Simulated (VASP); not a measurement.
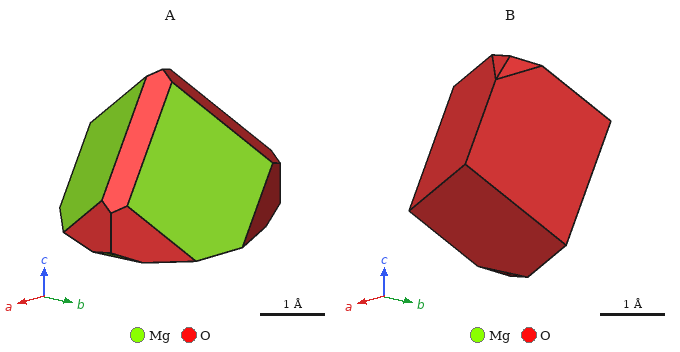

Computed Voronoi cells of the 2 sites of this structure, drawn to one scale and in one orientation; each face has the colour of the neighbour behind it.

MgO2, space group R-3m:H (No. 166), a = 3.210 Å, b = 3.210 Å, c = 10.482 Å, α = 90.00°, β = 90.00°, γ = 120.00°

```json
{"site": "Mg", "Wyckoff": "3a", "x": "0.0000", "y": "0.0000", "z": "0.0000"}
{"site": "O", "Wyckoff": "6c", "x": "0.6667", "y": "0.3333", "z": "0.9045"}
```

Origin: a cell listed in the Materials Project, as set up for an electronic-structure calculation.

Which cell belongs to which site?

Answer. A is O (13 faces above 1 % of the solid angle, 10.7 Å³, facing O 50 %, Mg 50 %); B is Mg (6 faces above 1 % of the solid angle, 9.7 Å³, facing only O).

Timing: the PBEsol single point behind this (3 atoms in its input) took 47 s on one MPI rank of Intel Xeon Platinum 8488C (Sapphire Rapids). Command: `mpirun -np 1 vasp_std > vasp.out`. The host was shared, so the time is rough.
